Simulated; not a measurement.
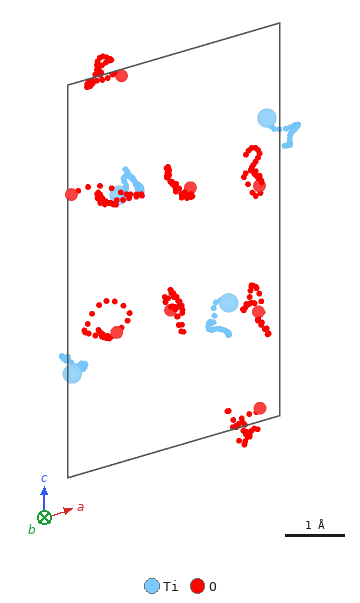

A Born-Oppenheimer molecular dynamics run of a 12-atom cell of TiO₂, 210 fs long. It starts from the last geometry of an earlier run, with fresh velocities. Dots mark each atom's position at evenly spaced times, in the colour of its element; spheres stand at the starting positions. Seen along the b axis in the reduced simulation cell.

Method: DFT PBE, scalar-relativistic, plane waves, PAW. Run with plane-wave cutoff 420 eV; k-point mesh 3 × 3 × 2; Fermi-Dirac smearing 0.24 eV; volume 1.15 times that of the reference cell; Langevin thermostat (NVT); set temperature 2240 K, then to 300 K over 105 steps, then to 300 K over 35 steps; time step 1.5 fs; friction 0.02 per fs.

Question: How do the atoms move?

Answer: In the second half of the run the atoms are, in the root-mean-square, this far from where they began (common drift taken out): Ti 0.56 Å, O 0.50 Å. Against the typical shortest distance between atoms in the first frame, about 1.8 Å these are large excursions, but over 210 fs one can't yet tell strong vibration from the start of diffusion.

Cost: 25 min on 1 thread of Arm Neoverse V1, with other jobs on the host, peak memory 0.47 GiB.

PAW datasets: the set soft_1.
